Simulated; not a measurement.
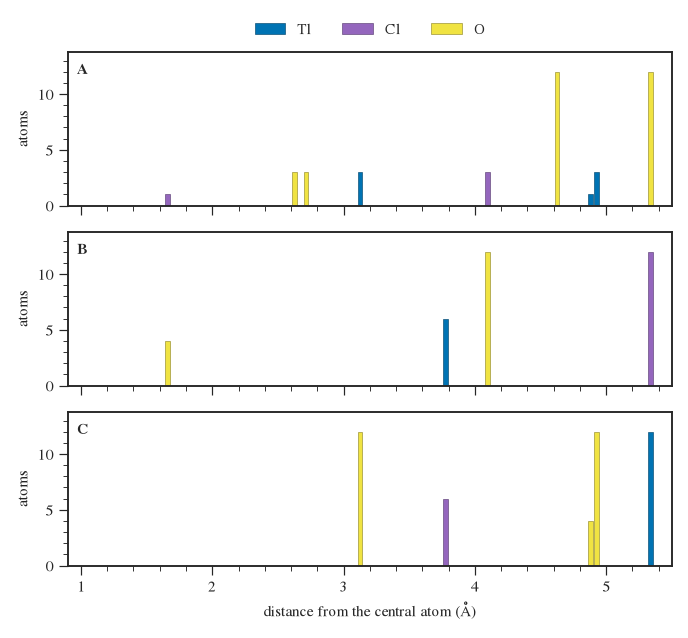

Neighbour shells computed from the structure of TlClO4: each bar gives the number of atoms of one element at one distance (within 0.03 Å) from a central atom. Basis of the simulation: a calculation's input based on an entry of the Crystallography Open Database (the cell may be rescaled by a few per cent).

```
a = 7.551 Å, b = 7.551 Å, c = 7.551 Å, α = 90.00°, β = 90.00°, γ = 90.00°
Tl1  0.5000  0.0000  0.0000
Cl2  0.0000  0.0000  0.0000
O3  0.1270  0.3730  0.6270
O4  0.1270  0.1270  0.8730
O5  0.3730  0.3730  0.8730
O6  0.3730  0.1270  0.6270
Tl7  0.5000  0.5000  0.5000
Cl8  0.0000  0.5000  0.5000
O9  0.1270  0.8730  0.1270
O10  0.1270  0.6270  0.3730
O11  0.3730  0.8730  0.3730
O12  0.3730  0.6270  0.1270
Tl13  0.0000  0.0000  0.5000
Cl14  0.5000  0.0000  0.5000
O15  0.6270  0.3730  0.1270
O16  0.6270  0.1270  0.3730
O17  0.8730  0.3730  0.3730
O18  0.8730  0.1270  0.1270
Tl19  0.0000  0.5000  0.0000
Cl20  0.5000  0.5000  0.0000
O21  0.6270  0.8730  0.6270
O22  0.6270  0.6270  0.8730
O23  0.8730  0.8730  0.8730
O24  0.8730  0.6270  0.6270
```

### Which atom of the list is the centre of each panel?

panel A: O3 (or a symmetry-equivalent site); panel B: Cl2 (or an equivalent site: Cl8, Cl14, Cl20); panel C: Tl1 (or an equivalent site: Tl7, Tl13, Tl19).

### List the closest shells (up to six) of each central atom.

Panel A: 1 Cl at 1.66 Å, 3 O at 2.63 Å, 3 O at 2.71 Å, 3 Tl at 3.13 Å, 3 Cl at 4.10 Å, 12 O at 4.62 Å
Panel B: 4 O at 1.66 Å, 6 Tl at 3.78 Å, 12 O at 4.10 Å, 12 Cl at 5.34 Å
Panel C: 12 O at 3.13 Å, 6 Cl at 3.78 Å, 4 O at 4.88 Å, 12 O at 4.92 Å, 12 Tl at 5.34 Å
